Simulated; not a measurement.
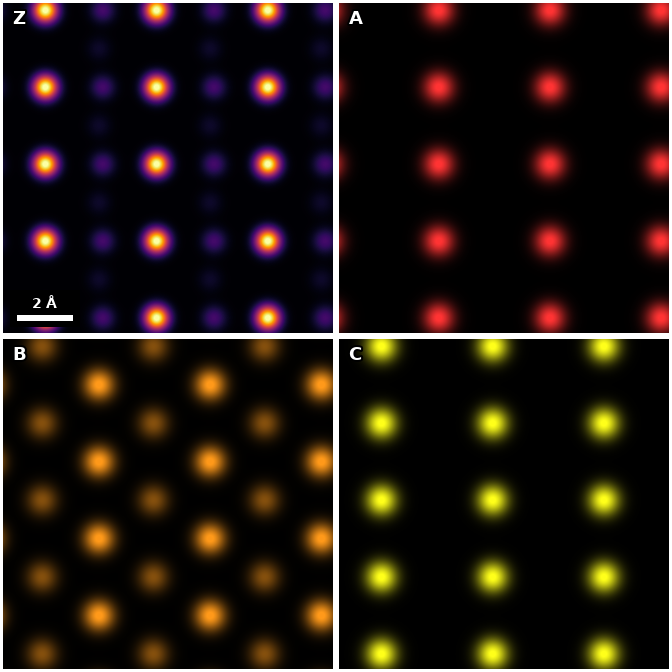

BaTiO3 (P4mm, No. 99) along [110]. Panel Z: Simulation: incoherent imaging, intensity Z^1.7 per atom, probe width 0.73 Å, thin sample. The other panels are simulated element maps (the number of atoms of one element along the beam, blurred by 0.9 Å; each on its own scale, no channelling). Structure used: the geometry relaxed with DFT PBEsol, scalar-relativistic, plane waves, PAW.

```
Ba Ti O
1.0
     3.95549    0.00000    0.00000
     0.00000    3.95549    0.00000
     0.00000    0.00000    4.04404
Ba Ti O
1 1 3
Direct
  0.50000 0.50000 0.58252
  0.00000 0.00000 0.09773
  0.00000 0.50000 0.06348
  0.50000 0.00000 0.06348
  0.00000 0.00000 0.55279
```

**Which element does each lettered map show?**

A: Ti, B: O, C: Ba. The projected cell (2.80 × 4.04 Å, 90°) holds 3 columns: 1 of Ba + O, 1 of Ti and 1 of O. Columns shared by several elements: Ba + O.

Run time: a run of the PBEsol cell relaxation behind this (5 atoms in its input) took 97 s on one thread of Intel Xeon 6975P-C (Granite Rapids), with a peak memory of 0.51 GiB. The host was shared, and the program was a development build.
